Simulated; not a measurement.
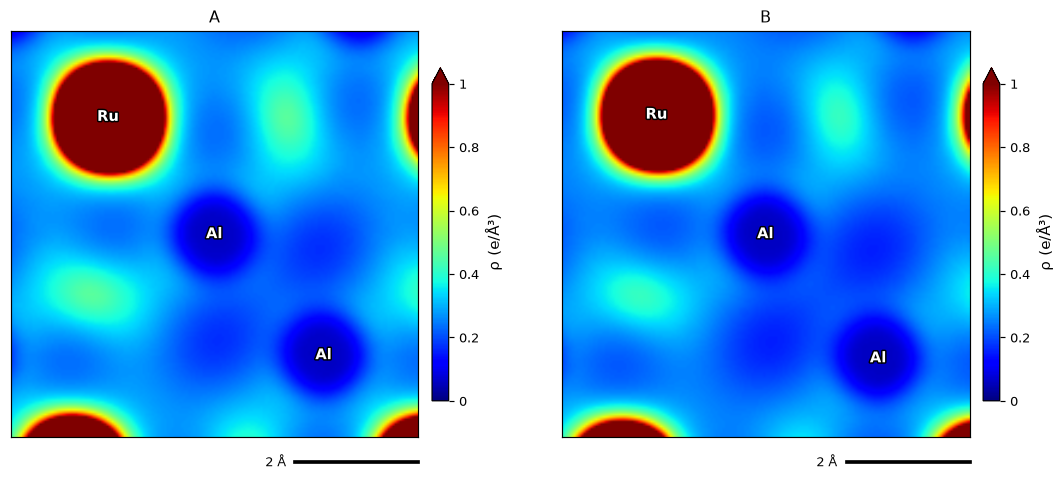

Al₂Ru. The valence charge density (pseudo) of two cells that differ in size, on the (011) plane of each (indices in the axes of the calculation cell), at one length scale and on one colour scale: B has 13.7 Å³ an atom and A 12.9.

All numbers below come from an electronic-structure code, DFT r2SCAN, scalar-relativistic, plane waves, PAW.

The density is the valence pseudo-density of a PAW calculation; it isn't the true density close to the nuclei.

Question: What changes from the larger cell to the smaller?

Answer: From the larger cell to the smaller, one Al–Ru contact goes from 2.63 to 2.57 Å, and the density at its midpoint from 0.35 to 0.38 e/Å³; the pressure goes from 0.0 to 13 GPa.

Run times: of two timed runs behind this (inputs of 6 atoms), the shorter took 94 s of wall time and the longer 2.4 min, on one thread of Intel Xeon 6975P-C (Granite Rapids). The hosts were shared with other jobs. The program was a development build.
